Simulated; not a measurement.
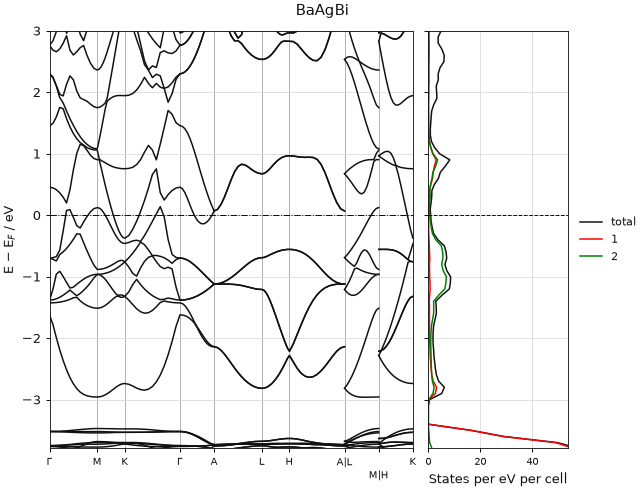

Band structure and density of states. Energies are counted from the Fermi level. The partial curves are projected on Löwdin-orthogonalised atomic shells; they sum to less than the total at higher energies, where shells without a projector contribute.

Calculation on BaAgBi, space group P6_3/mmc, 6 atoms in the cell; a = 5.81 Å, b = 5.81 Å, c = 7.03 Å, α = 90.00°, β = 90.00°, γ = 120.00°.

DFT PBE, scalar-relativistic, plane waves, PAW, no spin polarisation, 9×9×6 k mesh.

The numbered curves are projections. Which is which? The candidates: Ag, Bi.

Answer. 1 is Ag; 2 is Bi.

Does this material conduct, going by its bands?

Answer. A metal: 2 bands cross the Fermi level along this path.

Spin-orbit coupling is left out, which matters for Bi.

Cost: the PBE single point behind this (6 atoms in its input) took 2.4 min (wall time) on one thread of Arm Neoverse V2. The host was shared, and the program was a development build.
